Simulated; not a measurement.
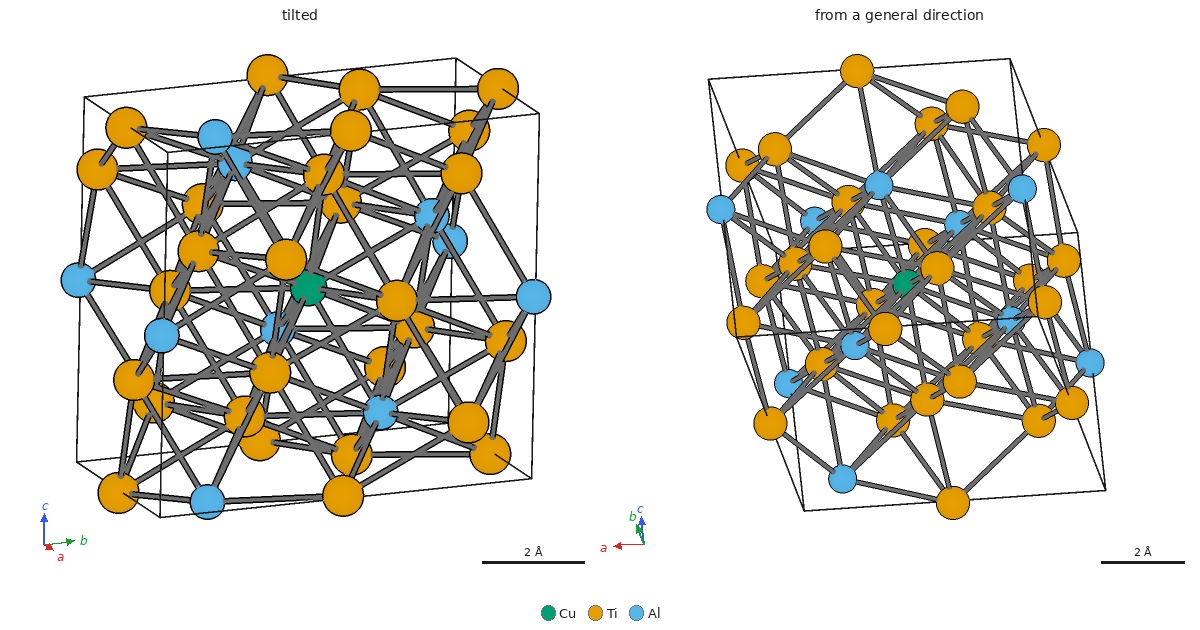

We look at a ball-and-stick model of the crystal slightly off an axis and from a general direction. The supercell is drawn as a box. The host is Ti₃Al, in a cell of 24 sites, and the cell is neutral.

Spot the defect.

Answer. Copper on a titanium site (a substitutional impurity). It is bonded to eight Ti and four Al in an anticuboctahedral arrangement (about 2.8 to 2.9 Å to Ti, 2.8 to 2.9 Å to Al).

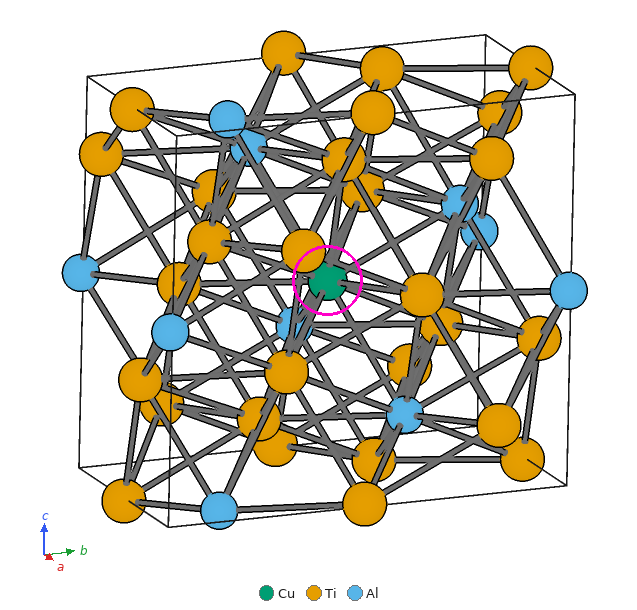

The same cell with a ring at the defect's site.

The atoms were relaxed in the host's cell with the program, DFT PBE, scalar-relativistic, plane waves, PAW.

The PBE relaxation behind this (24 atoms in its input) took 3.1 min on 4 threads of Arm Neoverse V2, with a peak memory of 1.9 GiB. The machine was shared, and the program was a development build.
